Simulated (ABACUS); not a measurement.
## Single-point calculation at one volume of an equation of state, with input and output: W

W (Fm-3m, 1 atom in the cell), computed with Kohn-Sham DFT of a periodic cell, PBE, PseudoDojo NC SR 0.4.1 PBE standard, no spin polarisation (ABACUS 3.10.1).

The structure derives from an entry of the Crystallography Open Database. It belongs to a series of runs on one base structure; here: volume scaled by 1.0.

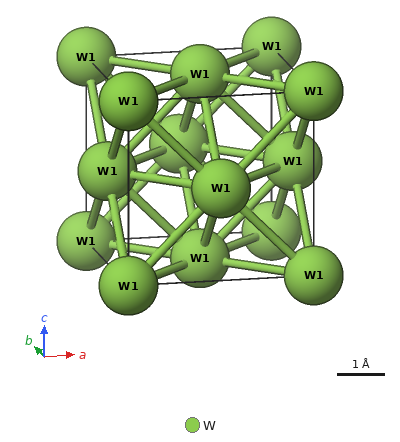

Figure 1. The structure as given in the input (ball-and-stick view of the cell 4 times as large as that of the calculation, set on its symmetry axes, seen slightly off an axis; atoms are numbered from 1 in the order of the input).

**Input**
```
INPUT_PARAMETERS
suffix              W
calculation         scf
basis_type          pw
pseudo_dir          ./
symmetry            1
dft_functional      pbe
ecutwfc             74
pseudo_rcut         10
nspin               1
nbands              11
ks_solver           dav
smearing_method     fd
smearing_sigma      0.00367493
scf_thr             1e-08
scf_nmax            100
mixing_type         broyden
mixing_beta         0.7
cal_force           1
cal_stress          1
kpar                4
```

**File STRU**
```
ATOMIC_SPECIES
W 183.8400 W.upf

LATTICE_CONSTANT
1.8897261246

LATTICE_VECTORS
0.0000000000 2.0300000000 2.0300000000
2.0300000000 0.0000000000 2.0300000000
2.0300000000 2.0300000000 0.0000000000

ATOMIC_POSITIONS
Direct

W
0.0
1
0.0000000000 0.0000000000 0.0000000000 1 1 1
```

**File KPT**
```
K_POINTS
0
Gamma
11 11 11 0 0 0
```

Launch command:
```bash
OMP_NUM_THREADS=1 mpirun -np 4 abacus > log
```

**The program's output**
```
ABACUS v3.10.1

               Atomic-orbital Based Ab-initio Computation at UStc

 ------------------------------------------------------------------------------------

 READING GENERAL INFORMATION
                           global_out_dir = OUT.W/
                           global_in_card = INPUT
                               pseudo_dir = ./
                              orbital_dir =
                                    DSIZE = 4
                                    GSIZE = 1

 READING UNITCELL INFORMATION
                                    ntype = 1
                  lattice constant (Bohr) = 1.88973
              lattice constant (Angstrom) = 1

 READING ATOM TYPE 1
                               atom label = W
                      L=0, number of zeta = 1
                      L=1, number of zeta = 1
                      L=2, number of zeta = 1
             number of atom for this type = 1

                        TOTAL ATOM NUMBER = 1
DIRECT COORDINATES
    atom                   x                   y                   z     mag                  vx                  vy                  vz
taud_W1            0.0000000000        0.0000000000        0.0000000000  0.0000        0.0000000000        0.0000000000        0.0000000000

                          Volume (Bohr^3) = 112.905
                             Volume (A^3) = 16.7308

 Lattice vectors: (Cartesian coordinate: in unit of a_0)
                   +0               +2.03               +2.03
                +2.03                  +0               +2.03
                +2.03               +2.03                  +0
 Reciprocal vectors: (Cartesian coordinate: in unit of 2 pi/a_0)
            -0.246305           +0.246305           +0.246305
            +0.246305           -0.246305           +0.246305
            +0.246305           +0.246305           -0.246305
 The esolver type has been set to : ksdft_pw

                PAO radial cut off (Bohr) = 10

 Read in pseudopotential file is W.upf
                     pseudopotential type = NC
          exchange-correlation functional = PBE
                 nonlocal core correction = 1
                        valence electrons = 14
                                     lmax = 3
                           number of zeta = 4
                     number of projectors = 8
                           L of projector = 0
                           L of projector = 0
                           L of projector = 1
                           L of projector = 1
                           L of projector = 2
                           L of projector = 2
                           L of projector = 3
                           L of projector = 3
     initial pseudo atomic orbital number = 10

 SETUP THE ELECTRONS NUMBER
             electron number of element W = 14
       total electron number of element W = 14
            AUTOSET number of electrons:  = 14
                           occupied bands = 7
                                   NBANDS = 11
                                   NLOCAL = 9

%%%%%%%%%%%%%%%%%%%%%%%%%%%%%%%%%%%%%%%%%%%%%%%%%%%%%%%%%%%%%%%%%%%%%%%%%%%%%%%%%%%%%%%%%%%%%%%%%%%%%%%%%%
 Warning: the number of valence electrons in pseudopotential > 6 for W: [Xe] 4f14 5d4 6s2
 Pseudopotentials with additional electrons can yield (more) accurate outcomes, but may be less efficient.
 If you're confident that your chosen pseudopotential is appropriate, you can safely ignore this warning.
%%%%%%%%%%%%%%%%%%%%%%%%%%%%%%%%%%%%%%%%%%%%%%%%%%%%%%%%%%%%%%%%%%%%%%%%%%%%%%%%%%%%%%%%%%%%%%%%%%%%%%%%%%

 SETUP THE PLANE WAVE BASIS
 energy cutoff for charge/potential (unit:Ry) = 296
            fft grid for charge/potential = [ 30, 30, 30 ]
                        fft grid division = [ 1, 1, 1 ]
        big fft grid for charge/potential = [ 30, 30, 30 ]
                                     nbxx = 27000
                                     nrxx = 27000

 SETUP PLANE WAVES FOR CHARGE/POTENTIAL
                    number of plane waves = 9721
                         number of sticks = 595

 PARALLEL PW FOR CHARGE/POTENTIAL
     PROC   COLUMNS(POT)             PW
        1            595           9721
 --------------- sum -------------------
        1            595           9721
                            number of |g| = 150
                                  max |g| = 26.6932
                                  min |g| = 0

----------- Double Check Mixing Parameters Begin ------------
mixing_type: broyden
mixing_beta: 0.7
mixing_gg0: 1
mixing_gg0_min: 0.1
mixing_ndim: 8
----------- Double Check Mixing Parameters End ------------

 LATTICE VECTORS: (CARTESIAN COORDINATE: IN UNIT OF A0)
                   +0               +2.03               +2.03
                +2.03                  +0               +2.03
                +2.03               +2.03                  +0
                       right hand lattice = 1
                                   NORM_A = 2.87085
                                   NORM_B = 2.87085
                                   NORM_C = 2.87085
                           ALPHA (DEGREE) = 60
                           BETA  (DEGREE) = 60
                           GAMMA (DEGREE) = 60

 The lattice vectors have been changed (STRU_SIMPLE.cif)

(for optimal symmetric configuration:)
                             BRAVAIS TYPE = 3
                     BRAVAIS LATTICE NAME = 03. Cubic F (face-centered)
                                    ibrav = 3
                                    IBRAV = 3
                                  BRAVAIS = FACE CENTERED CUBIC
                       LATTICE CONSTANT A = 4.06
Original cell was already a primitive cell.
                        ROTATION MATRICES = 48
              PURE POINT GROUP OPERATIONS = 48
                   SPACE GROUP OPERATIONS = 48
                              POINT GROUP = O_h
               POINT GROUP IN SPACE GROUP = O_h

 SETUP K-POINTS
                                    nspin = 1
                   Input type of k points = Monkhorst-Pack(Gamma)
                                   nkstot = 1331
                       right hand lattice = 1
(for reciprocal lattice: )
                             BRAVAIS TYPE = 2
                     BRAVAIS LATTICE NAME = 02. Cubic I (body-centered)
                                    ibrav = 2
                       right hand lattice = 1
(for k-lattice: )
                             BRAVAIS TYPE = 2
                     BRAVAIS LATTICE NAME = 02. Cubic I (body-centered)
                                    ibrav = 2
                       right hand lattice = 1
                        ROTATION MATRICES = 48
                               nkstot_ibz = 56
K-POINTS REDUCTION ACCORDING TO SYMMETRY
     IBZ    DIRECT_X    DIRECT_Y    DIRECT_Z  WEIGHT  ibz2bz
       1  0.00000000  0.00000000  0.00000000  0.0008       0
       2  0.09090909  0.09090909  0.09090909  0.0060       1
       3  0.18181818  0.18181818  0.18181818  0.0060       2
       4  0.27272727  0.27272727  0.27272727  0.0060       3
       5  0.36363636  0.36363636  0.36363636  0.0060       4
       6  0.45454545  0.45454545  0.45454545  0.0060       5
       7  0.09090909  0.09090909  0.00000000  0.0045      12
       8  0.18181818  0.18181818  0.09090909  0.0180      13
       9  0.27272727  0.27272727  0.18181818  0.0180      14
      10  0.36363636  0.36363636  0.27272727  0.0180      15
      11  0.45454545  0.45454545  0.36363636  0.0180      16
      12 -0.45454545  0.45454545  0.45454545  0.0180      17
      13  0.45454545  0.36363636  0.36363636  0.0180      18
      14  0.36363636  0.27272727  0.27272727  0.0180      19
      15  0.27272727  0.18181818  0.18181818  0.0180      20
      16  0.18181818  0.09090909  0.09090909  0.0090      21
      17  0.18181818  0.18181818  0.00000000  0.0045      24
      18  0.27272727  0.27272727  0.09090909  0.0180      25
      19  0.36363636  0.36363636  0.18181818  0.0180      26
      20  0.45454545  0.45454545  0.27272727  0.0180      27
      21 -0.36363636  0.45454545  0.45454545  0.0180      28
      22 -0.45454545  0.36363636  0.36363636  0.0180      29
      23  0.45454545  0.27272727  0.27272727  0.0180      30
      24  0.36363636  0.18181818  0.18181818  0.0090      31
      25  0.27272727  0.27272727  0.00000000  0.0045      36
      26  0.36363636  0.36363636  0.09090909  0.0180      37
      27  0.45454545  0.45454545  0.18181818  0.0180      38
      28 -0.27272727  0.45454545  0.45454545  0.0180      39
      29 -0.36363636  0.36363636  0.36363636  0.0180      40
      30 -0.45454545  0.27272727  0.27272727  0.0090      41
[... 26 further k points ...]

                               nkstot now = 56
[... K-POINTS DIRECT COORDINATES: 56 rows ...]

           k-point number in this process = 14
       minimum distributed K point number = 14
[... stars of the k points ...]

[... K-POINTS CARTESIAN COORDINATES: 14 rows ...]

[... K-POINTS DIRECT COORDINATES: 14 rows ...]

 SETUP PLANE WAVES FOR WAVE FUNCTIONS
     energy cutoff for wavefunc (unit:Ry) = 74
              fft grid for wave functions = [ 30, 30, 30 ]
                    number of plane waves = 1837
                         number of sticks = 199

 PARALLEL PW FOR WAVE FUNCTIONS
     PROC   COLUMNS(POT)             PW
        1            199           1837
 --------------- sum -------------------
        1            199           1837

 SETUP NONLOCAL PSEUDOPOTENTIALS IN PLANE WAVE BASIS
 W non-local projectors:
 projector 1 L=0
 projector 2 L=0
 projector 3 L=1
 projector 4 L=1
 projector 5 L=2
 projector 6 L=2
 projector 7 L=3
 projector 8 L=3
      TOTAL NUMBER OF NONLOCAL PROJECTORS = 32

 Init Non-Local PseudoPotential table :
 Init Non-Local-Pseudopotential done.

                                     npwx = 1243

 Make real space PAO into reciprocal space.
       max mesh points in Pseudopotential = 1001
     dq(describe PAO in reciprocal space) = 0.01
                                    max q = 1037

 number of pseudo atomic orbitals for W is 4
WARNING: norm of atomic wavefunction # 3 of atomic type W is 0.999981, renormalized
WARNING: norm of atomic wavefunction # 4 of atomic type W is 0.99991, renormalized

 -------------------------------------------
 SELF-CONSISTENT
 -------------------------------------------
                                 init_chg = atomic

 PW ALGORITHM --------------- ION=   1  ELEC=   1--------------------------------
 Notice: Threshold on eigenvalues was too large.
 hsover_error=0.14 > DRHO=0.0354062
 Origin diag ethr = 0.01
 New diag ethr = 0.000252902

 Density error is 0.0369859690411
                          Error Threshold = 0.00025290170459
----------------------------------------------------------
     Energy           Rydberg                 eV
----------------------------------------------------------
 E_KohnSham     -151.6650323335      -2063.5086270897
 E_Harris       -152.7884329806      -2078.7932770277
 E_Fermi        1.5571115845         21.1855899716
----------------------------------------------------------

 PW ALGORITHM --------------- ION=   1  ELEC=   2--------------------------------

 Density error is 0.000766033733967
                          Error Threshold = 0.000264185493151
----------------------------------------------------------
     Energy           Rydberg                 eV
----------------------------------------------------------
 E_KohnSham     -151.6710514643      -2063.5905215663
 E_Harris       -151.6334219294      -2063.0785454784
 E_Fermi        1.5245748425         20.7429048852
----------------------------------------------------------

 PW ALGORITHM --------------- ION=   1  ELEC=   3--------------------------------

 Density error is 7.85429146194e-05
                          Error Threshold = 5.47166952834e-06
----------------------------------------------------------
     Energy           Rydberg                 eV
----------------------------------------------------------
 E_KohnSham     -151.6711306646      -2063.5915991405
 E_Harris       -151.6828966337      -2063.7516833633
 E_Fermi        1.5261367713         20.7641560163
----------------------------------------------------------

 PW ALGORITHM --------------- ION=   1  ELEC=   4--------------------------------

 Density error is 7.30562226216e-07
                          Error Threshold = 5.6102081871e-07
----------------------------------------------------------
     Energy           Rydberg                 eV
----------------------------------------------------------
 E_KohnSham     -151.6711347050      -2063.5916541130
 E_Harris       -151.6755841457      -2063.6521918604
 E_Fermi        1.5258151693         20.7597803973
----------------------------------------------------------

 PW ALGORITHM --------------- ION=   1  ELEC=   5--------------------------------

 Density error is 2.21544344113e-08
                          Error Threshold = 5.21830161583e-09
----------------------------------------------------------
     Energy           Rydberg                 eV
----------------------------------------------------------
 E_KohnSham     -151.6711351657      -2063.5916603817
 E_Harris       -151.6715878425      -2063.5978193650
 E_Fermi        1.5256901445         20.7580793474
----------------------------------------------------------

 PW ALGORITHM --------------- ION=   1  ELEC=   6--------------------------------

 Density error is 7.99195854989e-09
                          Error Threshold = 1.58245960081e-10
----------------------------------------------------------
     Energy           Rydberg                 eV
----------------------------------------------------------
 E_KohnSham     -151.6711351653      -2063.5916603759
 E_KS(sigma->0) -151.6708146927      -2063.5873001224
 E_Harris       -151.6706303556      -2063.5847920881
 E_band         -7.3416555480        -99.8883482056
 E_one_elec     -18.3037220533       -249.0349145330
 E_Hartree      16.8538408310        229.3082684863
 E_xc           -33.0934980079       -450.2601396588
 E_Ewald        -117.1271149899      -1593.5961541633
 E_entropy(-TS) -0.0006409452        -0.0087205071
 E_descf        0.0000000000         0.0000000000
 E_exx          0.0000000000         0.0000000000
 E_Fermi        1.5256645934         20.7577317066
----------------------------------------------------------

 charge density convergence is achieved
 final etot is -2063.5916604 eV
 EFERMI = 20.757731707 eV

 STATE ENERGY(eV) AND OCCUPATIONS    NSPIN == 1
 1/14 kpoint (Cartesian) = 0.0000 0.0000 0.0000 (1243 pws)
       1       -52.9658     0.00150263
       2       -16.6190     0.00150263
       3       -16.6190     0.00150263
       4       -16.6190     0.00150263
       5        11.8536     0.00150263
       6        20.2114     0.00150260
       7        20.2114     0.00150260
       8        20.2114     0.00150260
       9        23.2537    3.14389e-25
      10        23.2537    3.14389e-25
      11        33.5013        0.00000

 2/14 kpoint (Cartesian) = 0.022391 0.022391 0.022391 (1239 pws)
       1       -52.9581      0.0120210
       2       -16.7095      0.0120210
       3       -16.6307      0.0120210
       4       -16.6307      0.0120210
       5        12.2045      0.0120210
       6        19.9525      0.0120210
       7        20.3705      0.0120158
       8        20.3705      0.0120158
       9        23.1175    3.83174e-23
      10        23.1175    3.83174e-23
      11        34.1824        0.00000

 3/14 kpoint (Cartesian) = 0.044783 0.044783 0.044783 (1227 pws)
       1       -52.9376      0.0120210
       2       -16.9473      0.0120210
       3       -16.6618      0.0120210
       4       -16.6618      0.0120210
       5        13.1522      0.0120210
       6        19.4375      0.0120210
       7        20.6515      0.0107372
       8        20.6515      0.0107372
       9        23.0097    3.30981e-22
      10        23.0097    3.30981e-22
      11        34.8333        0.00000

 4/14 kpoint (Cartesian) = 0.067174 0.067174 0.067174 (1215 pws)
       1       -52.9105      0.0120210
       2       -17.2485      0.0120210
       3       -16.7022      0.0120210
       4       -16.7022      0.0120210
       5        14.3173      0.0120210
       6        19.2491      0.0120210
       7        20.5832      0.0116654
       8        20.5832      0.0116654
       9        23.5577    5.75045e-27
      10        23.5577    5.75045e-27
      11        33.3101        0.00000

 5/14 kpoint (Cartesian) = 0.089566 0.089566 0.089566 (1221 pws)
       1       -52.8855      0.0120210
       2       -17.5161      0.0120210
       3       -16.7389      0.0120210
       4       -16.7389      0.0120210
       5        15.0545      0.0120210
       6        19.9642      0.0120210
       7        20.2591      0.0120205
       8        20.2591      0.0120205
       9        24.6359    2.48278e-36
      10        24.6359    2.48278e-36
      11        32.0024        0.00000

 6/14 kpoint (Cartesian) = 0.11196 0.11196 0.11196 (1197 pws)
       1       -52.8706      0.0120210
       2       -17.6712      0.0120210
       3       -16.7606      0.0120210
       4       -16.7606      0.0120210
       5        15.2413      0.0120210
       6        20.0296      0.0120210
       7        20.0296      0.0120210
       8        21.1126    9.94036e-06
       9        25.5251    4.69309e-44
      10        25.5251    4.69309e-44
      11        30.9437        0.00000

[... levels at 8 further k points ...]

------------------------------------------------------------------------------------------
 TOTAL-FORCE (eV/Angstrom)
------------------------------------------------------------------------------------------
                        W1         0.0000000000         0.0000000000         0.0000000000
------------------------------------------------------------------------------------------

----------------------------------------------------------------
 TOTAL-STRESS (KBAR)
----------------------------------------------------------------
       -47.7488006208         0.0000000000         0.0000000000
         0.0000000000       -47.7488006208        -0.0000000000
         0.0000000000        -0.0000000000       -47.7488006208
----------------------------------------------------------------
 TOTAL-PRESSURE: -47.748801 KBAR

 --------------------------------------------
 !FINAL_ETOT_IS -2063.5916603759465033 eV
 --------------------------------------------
```

**Summary**

| quantity | value |
| --- | --- |
| outcome | converged |
| space group (tolerance 0.01 Å) | Fm-3m (225) |
| electrons treated | 14 |
| free energy | −2063.5917 eV |
| Fermi energy | 20.758 eV |
| gap on the k-point mesh | none (metallic) |
| pressure | −4.77 GPa |
| largest force (length of the vector) | under 0.001 eV/Å |
| hardware | 4 threads of Intel Xeon @ 2.50GHz (Skylake/Cascade Lake), 128 GiB of memory available, shared host |
| wall time | 8 s (CPU time 32 s) |
| peak memory | 0.24 GiB |

**Remarks**

Spin–orbit coupling is left out, which matters for W.
